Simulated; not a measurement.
Single-point calculation of B6N6Cl (part 3 of 3)

The same run, continued: B6N6Cl (slab, 13 atoms in the cell); DFT PBEsol, scalar-relativistic, plane waves, PAW, PAW set soft_1, spin-polarised; cutoff 420 eV, 6×7×1 k-mesh, Gaussian smearing of 0.05 eV, collinear spins. The structure derives from a Materials Project entry.

Geometry of the input (Å; fractional positions):
```
5.0086  0.0000  0.0000
0.0000  4.1595  0.0000
0.0000  0.0000  21.1332
B  0.2500  0.7285  0.1893
B  0.7500  0.7285  0.1893
N  0.0000  0.6381  0.2184
N  0.5000  0.6381  0.2184
B  0.0000  0.4570  0.2768
B  0.5000  0.4570  0.2768
N  0.2500  0.3638  0.3028
N  0.7500  0.3638  0.3028
B  0.2500  0.1532  0.3629
B  0.7500  0.1532  0.3629
N  0.0000  0.0646  0.3849
N  0.5000  0.0646  0.3849
Cl 0.2500  0.5646  0.4227
```

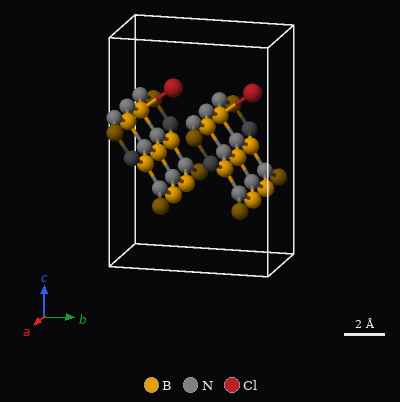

The structure (ball-and-stick view of the 1 × 2 repeat of the cell, with the vacuum cut short, seen slightly off an axis; neighbours outside the cell are drawn fainter). An atom can appear more than once, as a periodic image.

Output, continued:
```
SCF iter  41: F=-4250.476245 eV  HF=-4250.476245 eV  |F-HF|=5.30e-8  |Δ(HF+E_count)|=   1.91e-7  Δρ=5.59e-6 (↑5.16e-6 ↓5.59e-6)  dr2=1.37e-7  dr2_m=9.91e-8  M=-0.051 μB ∫|m|=1.581 μB  β_m=0.92  ethr=2.46e-9  p=-0.195 e·Å  D=-8.03e-2 V/Å  ΔV_dip=1.70 eV  dr2_dipole=1.80e-10  V_vac-E_F(+/−)=7.03/5.33 eV  ⟨swp⟩=1.3  Hψ=1143  notcnv=0  defer=254
SCF iter  42: F=-4250.476245 eV  HF=-4250.476245 eV  |F-HF|=1.55e-7  |Δ(HF+E_count)|=   1.48e-7  Δρ=3.90e-6 (↑3.90e-6 ↓3.52e-6)  dr2=2.45e-7  dr2_m=2.89e-8  M=-0.052 μB ∫|m|=1.581 μB  β_m=0.88  ethr=1.82e-10  p=-0.195 e·Å  D=-8.03e-2 V/Å  ΔV_dip=1.70 eV  dr2_dipole=3.40e-8  V_vac-E_F(+/−)=7.03/5.33 eV  ⟨swp⟩=20.5  Hψ=9765  notcnv=0
SCF iter  43: F=-4250.476245 eV  HF=-4250.476245 eV  |F-HF|=1.15e-7  |Δ(HF+E_count)|=   7.74e-8  Δρ=3.16e-6 (↑3.16e-6 ↓2.45e-6)  dr2=1.68e-7  dr2_m=1.76e-8  M=-0.053 μB ∫|m|=1.582 μB  β_m=0.94  ethr=2.49e-10  p=-0.195 e·Å  D=-8.03e-2 V/Å  ΔV_dip=1.70 eV  dr2_dipole=2.44e-8  V_vac-E_F(+/−)=7.03/5.33 eV  ⟨swp⟩=2.0  Hψ=1844  notcnv=0
SCF iter  44: F=-4250.476245 eV  HF=-4250.476245 eV  |F-HF|=2.51e-8  |Δ(HF+E_count)|=   3.39e-8  Δρ=1.38e-6 (↑1.38e-6 ↓1.20e-6)  dr2=3.73e-8  dr2_m=2.82e-9  M=-0.053 μB ∫|m|=1.582 μB  β_m=0.86  ethr=1.82e-10  p=-0.195 e·Å  D=-8.03e-2 V/Å  ΔV_dip=1.70 eV  dr2_dipole=4.45e-9  V_vac-E_F(+/−)=7.03/5.33 eV  ⟨swp⟩=6.5  Hψ=5353  notcnv=0
SCF iter  45: F=-4250.476245 eV  HF=-4250.476245 eV  |F-HF|=3.56e-9  |Δ(HF+E_count)|=   2.16e-9  Δρ=9.74e-7 (↑7.20e-7 ↓9.74e-7)  dr2=7.09e-9  dr2_m=1.54e-9  M=-0.053 μB ∫|m|=1.582 μB  β_m=0.77  ethr=6.78e-11  p=-0.195 e·Å  D=-8.03e-2 V/Å  ΔV_dip=1.70 eV  dr2_dipole=4.74e-10  V_vac-E_F(+/−)=7.03/5.33 eV  ⟨swp⟩=6.1  Hψ=4453  notcnv=0
SCF iter  46: F=-4250.476245 eV  HF=-4250.476245 eV  |F-HF|=3.67e-10  |Δ(HF+E_count)|=   6.97e-9  Δρ=6.01e-7 (↑6.01e-7 ↓4.74e-7)  dr2=2.71e-9  dr2_m=8.29e-10  M=-0.053 μB ∫|m|=1.582 μB  ethr=1.29e-11  p=-0.195 e·Å  D=-8.03e-2 V/Å  ΔV_dip=1.70 eV  dr2_dipole=1.67e-12  V_vac-E_F(+/−)=7.03/5.33 eV  ⟨swp⟩=6.0  Hψ=4048  notcnv=0
SCF 1 converged in 46 iterations: F = -4250.476245 eV  dr2 = 2.71e-9
  greatest PAW one-centre occupation: 0.922 electrons in one spin orbital (limit 2), on the Cl atom at site 12 (counted from 0), in its partial waves of l = 0
```

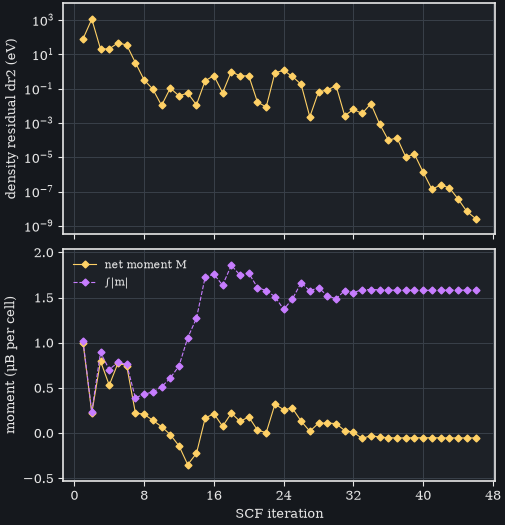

Convergence of the self-consistent field: density residual dr2 and magnetic moment against the SCF iteration. The residual falls unevenly and jumps up by a factor of two or more 10 times on the way down. The net moment goes from 1.0 to −0.1 μB per cell.

```
at 1 of the mixer's solves, the last at iteration 13, it left a direction of its history that read negative out of its fit and stepped the other way along it
SCF converged after 46 iterations
Magnetization: -0.0529 μB (27.4736 up, 27.5264 down)
Absolute magnetization: 1.5841 μB (∫|ρ↑−ρ↓|, with the PAW one-centre terms)
Spin contamination: 0.8083 ħ² per cell (⟨S²⟩ above its minimum at these occupations)
Per-site moments (μB) at R_I (Å): [(0.15853338035038447, 0.5962189859365256), (-0.15782490219434775, 0.5962189859365256), (0.00022322562424887107, 0.5961615074281482), (0.0002232256242488747, 0.5961615074281482), (6.346361531501877e-5, 0.5862247458816909), (6.34636153150331e-5, 0.5862247458816909), (0.001070606652134069, 0.5862247458816909), (-0.0018877185524294841, 0.5862247458816909), (-0.00030957073805819844, 0.5715056450196941), (0.00012937528685321275, 0.5715056450196941), (-0.008636804328939188, 0.5715056450196941), (-0.008636804328939209, 0.5715056450196941), (-0.015820655814026773, 0.8777363322538223)]
Free energy (F): -4250.476245 eV
Harris-Foulkes:  -4250.476245 eV  (|F-HF|=3.67e-10)
Internal energy: -4250.470197 eV  (E = F + TS)
E sigma→0 (E₀):  -4250.473221 eV
Entropy (-TS):   -0.006048 eV (-0.465 meV/atom)
Fermi energy:    -2.790031 eV
Dipole field:    D = -0.080322 V/Å  (p = -0.195431 e·Å, saw-weighted, corrected)
Work function:   Φ+ = 7.0277 eV   Φ− = 5.3303 eV
Levels:          The Fermi level and band energies are counted from a zero that moves with the ramp; work functions are not
--- Per-component energies (eV) ---
  E_band       = -562.302081
  E_kinetic    = 1221.170296
  E_local      = -26263.274253  (includes V_loc(G=0)·N_el)
  E_nonlocal   = 296.235034
  E_hartree    = 12554.938814
  E_xc         = -644.782535
  E_vxc        = -782.285888  (∫ρ·V_xc dr)
  E_paw        = -1834.353146  (= ΣΔE_a)
  E_vpaw       = -144.323452  (= ΣTr[D̂ρ^β])
  E_aug_tail   = 0.005397  (compensation charges beyond the density's cutoff)
  E_efield     = 0.007849  (sawtooth field / dipole correction)
  E_vefield    = 0.293726  (∫n·V_field dr)
  E_ewald      = 10419.247056
  E_core_change = 0.335291  (= ΣΔE_core)
  E_smearing   = -0.006048  (= −TS)
  E_closure    = -0.000000  (closes the sum)
  Σ components = -4250.476245   (vs F -4250.476245, Δ=0.00e0)
--- Forces (eV/Å), atoms counted from 1 ---
  atom   1  B      0.00000000    -0.66610357     1.22547959
  atom   2  B      0.00000000    -0.67936457     1.22399841
  atom   3  N     -0.04093310     1.54197918    -2.39110216
  atom   4  N      0.04093310     1.54197918    -2.39110216
  atom   5  B      0.22630459    -0.77056458     0.69454796
  atom   6  B     -0.22630459    -0.77056458     0.69454796
  atom   7  N      0.00000000    -0.85276616    -0.40510577
  atom   8  N      0.00000000    -0.32780776     1.05386675
  atom   9  B      0.00000000     2.09447895    -1.64604328
  atom  10  B      0.00000000     0.23006103    -1.28337071
  atom  11  N     -0.22920130    -1.27090453     1.10255185
  atom  12  N      0.22920130    -1.27090453     1.10255185
  atom  13  Cl     0.00000000     1.20049980     1.01916419
  max |Σ_I F_I| component: 1.79e-5 eV/Å
--- Band table (eV; the first three rows and the last of 32) ---
  k-point 0 ↑: bands = ["-21.2924", "-20.0705", "-18.9075", "-18.4051", "-18.0601", "-17.5135", "-16.5382", "-12.6192", "-11.7465", "-11.5324", "-11.0786", "-9.5029", "-8.6474", "-8.0984", "-8.0219", "-7.9669", "-7.6906", "-7.2127", "-6.4822", "-5.9822", "-5.3058", "-5.1271", "-5.0984", "-4.2330", "-4.0109", "-3.6044", "-3.0468", "-2.9068", "-2.4126", "-0.7628", "0.0894", "1.3259", "1.3813", "1.7779", "2.4687", "2.7424", "3.5970", "3.9203", "4.6963", "5.0165", "5.2041"]
  k-point 1 ↑: bands = ["-21.2690", "-20.0384", "-18.9016", "-18.3797", "-18.0541", "-17.5035", "-16.6547", "-12.6268", "-11.7543", "-11.5466", "-11.1644", "-9.5105", "-8.7100", "-8.2193", "-8.0338", "-7.9607", "-7.6125", "-7.2081", "-6.2814", "-5.9870", "-5.5117", "-5.1894", "-5.1073", "-4.2744", "-3.9600", "-3.5688", "-3.0404", "-2.7503", "-2.3532", "-0.7058", "0.0039", "1.3848", "1.4315", "1.8417", "2.5833", "3.0487", "3.7383", "4.0725", "4.6810", "5.1582", "5.3355"]
  k-point 2 ↑: bands = ["-21.2151", "-19.9634", "-18.8883", "-18.3024", "-18.0415", "-17.4808", "-16.9380", "-12.6443", "-11.7731", "-11.5770", "-11.3217", "-9.5274", "-8.9744", "-8.2652", "-8.0498", "-7.9469", "-7.5349", "-7.1958", "-6.0081", "-5.8686", "-5.8514", "-5.3298", "-5.1463", "-4.4258", "-3.9267", "-3.4143", "-2.9928", "-2.4285", "-2.2548", "-0.5820", "-0.1732", "1.4953", "1.5241", "2.0333", "3.0297", "3.7477", "4.1230", "4.5109", "4.7720", "5.5400", "5.7297"]
  k-point 15 ↓: bands = ["-20.3632", "-20.3315", "-19.2578", "-19.1076", "-17.6790", "-17.5616", "-17.1814", "-11.1300", "-11.0672", "-10.6213", "-10.6185", "-9.8936", "-9.6193", "-8.6976", "-8.6293", "-8.1270", "-8.0872", "-7.7156", "-7.6114", "-6.7844", "-6.7708", "-5.1029", "-4.9046", "-4.1207", "-3.8288", "-3.1698", "-2.8248", "-2.7417", "-2.4883", "-0.5423", "0.7878", "1.4638", "3.3892", "3.6814", "4.7639", "4.9018", "5.0032", "5.1517", "5.7112", "5.9709", "6.3055"]
--- Löwdin populations: 13 sites ---
  site symbol       q [e]    m [muB]
     0      B      2.6716     0.7707
     1      B      2.6712    -0.7673
     2      N      5.2983     0.0002
     3      N      5.2983     0.0002
     4      B      2.6609    -0.0001
     5      B      2.6609    -0.0001
     6      N      5.2981     0.0028
     7      N      5.2978    -0.0046
     8      B      2.7275    -0.0004
     9      B      2.6834     0.0023
    10      N      5.2062    -0.0164
    11      N      5.2062    -0.0164
    12     Cl      6.8416    -0.0235
  spilling = 0.008690 (of n_electrons = 55.000000)
```

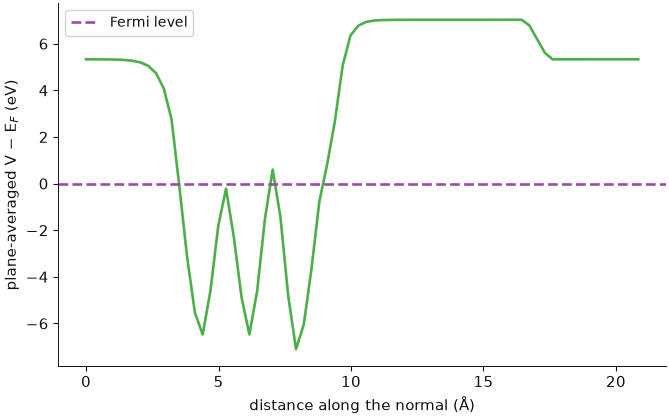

Plane average of the electrostatic potential energy of an electron across the cell, from the Fermi level. The vacuum level lies 7.03 eV above the Fermi level on the upper side and 5.33 eV on the lower.

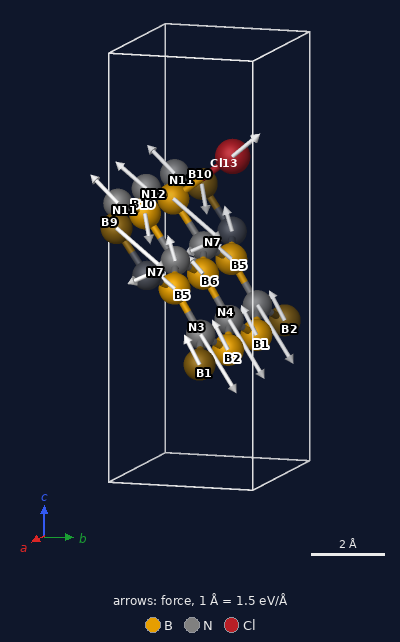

Forces on the atoms as white arrows (ball-and-stick view of the cell of the calculation, with the vacuum cut short, seen slightly off an axis; neighbours outside the cell are drawn fainter; atoms are numbered from 1 in the order of the input). The largest act on N3, N4 (2.85 eV/Å); B9 (2.66 eV/Å); N11, N12 (1.70 eV/Å); Cl13 (1.57 eV/Å), among others. The geometry is not a stationary point of this energy.

Summary:

| quantity | value |
| --- | --- |
| outcome | converged |
| electrons treated | 55 |
| free energy | −4250.4762 eV |
| work function, top face | 7.03 eV |
| work function, bottom face | 5.33 eV |
| Fermi energy | −2.790 eV |
| gap on the k-point mesh | none (metallic) |
| net moment of the cell | −0.05 μB |
| integrated absolute moment | 1.58 μB |
| work function (upper face) | 7.03 eV |
| largest force (length of the vector) | 2.845 eV/Å |
| hardware | 1 thread of Arm Neoverse V1, 24 GiB of memory available, shared host |
| wall time | 4 min |
| peak memory | 0.84 GiB |

Remarks:

Notes on the run: the PAW datasets were made with another functional.
